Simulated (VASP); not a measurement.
# Energy of CdS along an even scaling of the cell

System: CdS (F-43m, 2 atoms in the cell).
Method: Kohn-Sham DFT of a periodic cell, PBEsol, VASP PAW PBE potentials, recommended, no spin polarisation (VASP 6.6.1).

The 7 runs differ only in the geometry, by an even scaling of the cell at fixed fractional positions. The structure derives from an entry of the Crystallography Open Database.

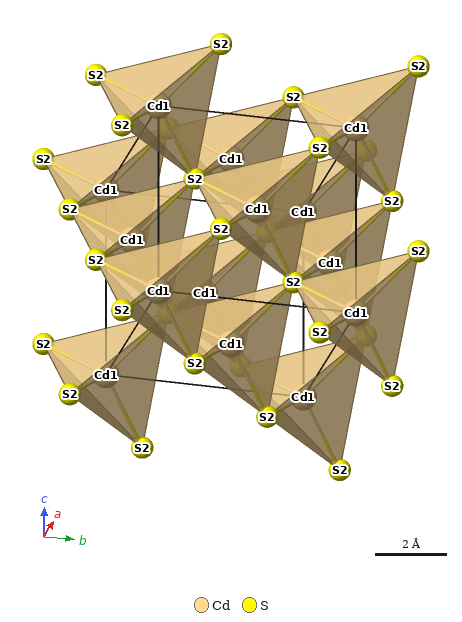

Figure 1. The structure of run 4 (polyhedral view of the cell 4 times as large as that of the calculation, set on its symmetry axes, seen at an oblique angle; polyhedra are completed across the faces of the cell; atoms are numbered from 1 in the order of the input).

### INCAR of run 4
```
SYSTEM = CdS
ALGO = Normal
EDIFF = 1E-7
ENCUT = 520
GGA = PS
ISIF = 2
ISMEAR = -1
LASPH = .TRUE.
LCHARG = .FALSE.
LREAL = .FALSE.
LWAVE = .FALSE.
NBANDS = 16
NELM = 100
PREC = Accurate
SIGMA = 0.05
```

### KPOINTS of run 4
```
k-points
0
G
  8 8 8
  0 0 0
```

### POSCAR of run 4
```
CdS
1.0
    0.0000000000      2.9165000000      2.9165000000
    2.9165000000      0.0000000000      2.9165000000
    2.9165000000      2.9165000000      0.0000000000
Cd S
1 1
Direct
    0.0000000000      0.0000000000      0.0000000000
    0.7500000000      0.7500000000      0.7500000000
```

Command:
```bash
cat potpaw_PBE.64/Cd/POTCAR potpaw_PBE.64/S/POTCAR > POTCAR
mpirun -np 1 vasp_std > vasp.out
```

Lattice vectors (Å) and fractional positions of run 4:
```
   0.000000    2.916500    2.916500
   2.916500    0.000000    2.916500
   2.916500    2.916500    0.000000
Cd  0.000000  0.000000  0.000000
S   0.750000  0.750000  0.750000
```

Run 6 differs from it as follows:
```diff
-    0.0000000000      2.9165000000      2.9165000000
-    2.9165000000      0.0000000000      2.9165000000
-    2.9165000000      2.9165000000      0.0000000000
+    0.0000000000      2.9548794012      2.9548794012
+    2.9548794012      0.0000000000      2.9548794012
+    2.9548794012      2.9548794012      0.0000000000
```

### Results, with one run withheld

```csv
run,volume per atom (Å³),"free energy per atom, from the lowest run given (meV)",pressure (GPa),gap on the mesh (eV)
1,23.319,20.75,4.54,1.13
2,23.815,9.20,2.90,1.09
3,24.312,2.45,1.43,1.05
4,24.808,0.00,0.12,1.01
5,25.304,1.39,−1.05,0.97
6,25.800,?,?,?
7,26.296,14.10,−3.03,0.89
```

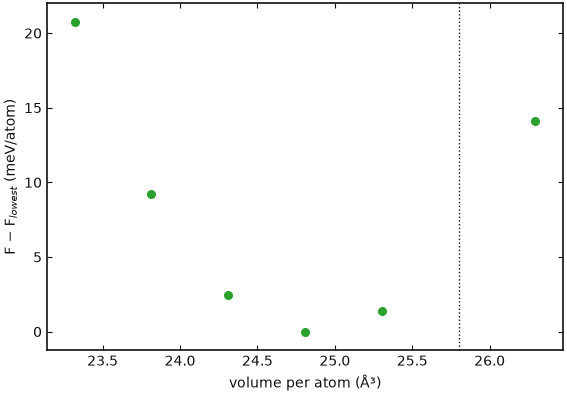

Figure 2. Free energy per atom of the runs given; the dotted line marks run 6.

Estimate the energy of run 6 from the others.

A cubic polynomial in V^(−2/3) (the Birch–Murnaghan form), fitted to the 6 runs given, misses them by under 0.01 meV per atom. With x = V^(−2/3) − 0.11819 Å⁻², it reads F = 0.48928 + 1268 x + 7.8086e+05 x² + 1.9795e+06 x³ (meV per atom). At run 6 it gives 6.21 meV per atom, and the run itself gives 6.22. The slope of the fit gives a pressure −dF/dV of −2.07 GPa there, and the run prints −2.10 GPa. The fit has its minimum at 24.868 Å³ per atom, where V d²F/dV² gives 61.2 GPa: the bulk modulus at this level, since symmetry fixes the shape and the positions. The gap on the mesh goes, without turning, from 1.13 eV in run 1 to 0.89 eV in run 7; run 6 has 0.93 eV. These are gaps of this functional on this mesh, which can miss the band edges; they aren't the measured gap.

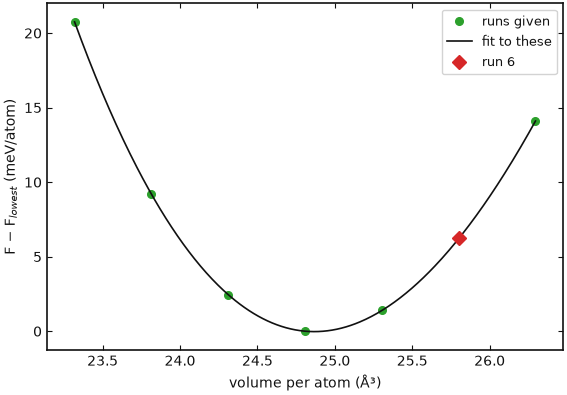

Figure 3. The fit and the withheld run.

### OSZICAR and lines of OUTCAR (run 6)
```
N       E                     dE             d eps       ncg     rms          rms(c)
DAV:   1     0.107592719535E+03    0.10759E+03   -0.87775E+03   936   0.101E+03
DAV:   2    -0.303882122911E+01   -0.11063E+03   -0.10432E+03  1144   0.252E+02
DAV:   3    -0.727800110660E+01   -0.42392E+01   -0.42328E+01  1152   0.514E+01
DAV:   4    -0.730407125841E+01   -0.26070E-01   -0.26068E-01  1192   0.396E+00
DAV:   5    -0.730441434576E+01   -0.34309E-03   -0.34309E-03  1096   0.430E-01    0.712E+00
DAV:   6    -0.682261145986E+01    0.48180E+00   -0.80801E-01  1400   0.118E+01    0.585E+00
DAV:   7    -0.680380699539E+01    0.18804E-01   -0.15396E-01  1184   0.277E+00    0.285E+00
DAV:   8    -0.680121749083E+01    0.25895E-02   -0.15318E-02  1072   0.152E+00    0.224E-01
DAV:   9    -0.680099933438E+01    0.21816E-03   -0.18514E-03  1168   0.623E-01    0.573E-02
DAV:  10    -0.680104971301E+01   -0.50379E-04   -0.19338E-04  1128   0.154E-01    0.616E-02
DAV:  11    -0.680109801737E+01   -0.48304E-04   -0.78845E-05  1104   0.773E-02    0.230E-02
DAV:  12    -0.680109274295E+01    0.52744E-05   -0.15898E-05  1264   0.478E-02    0.760E-03
DAV:  13    -0.680109321923E+01   -0.47628E-06   -0.17948E-06  1144   0.800E-03    0.287E-03
DAV:  14    -0.680109320927E+01    0.99622E-08   -0.14188E-07  1200   0.252E-03
   1 F= -.68010932E+01 E0= -.68010928E+01  d E =-.901041E-06
[... from OUTCAR:]
  free energy    TOTEN  =        -6.80109321 eV
  energy without entropy =       -6.80109231  energy(sigma->0) =       -6.80109276
 E-fermi :   1.3866     XC(G=0):  -9.1949     alpha+bet : -6.8172
  free  energy   TOTEN  =        -6.8010932093 eV
  energy  without entropy=       -6.8010923082  energy(sigma->0) =       -6.80109276
```

Wall time of the runs with 2 atoms in the input: PBEsol single point, 15 s; PBEsol equation of state (6 runs), 13 to 18 s each. They ran on one MPI rank of Intel Xeon Platinum 8488C (Sapphire Rapids). The times give a sense of scale, and aren't a controlled comparison. The hosts were shared with other jobs.
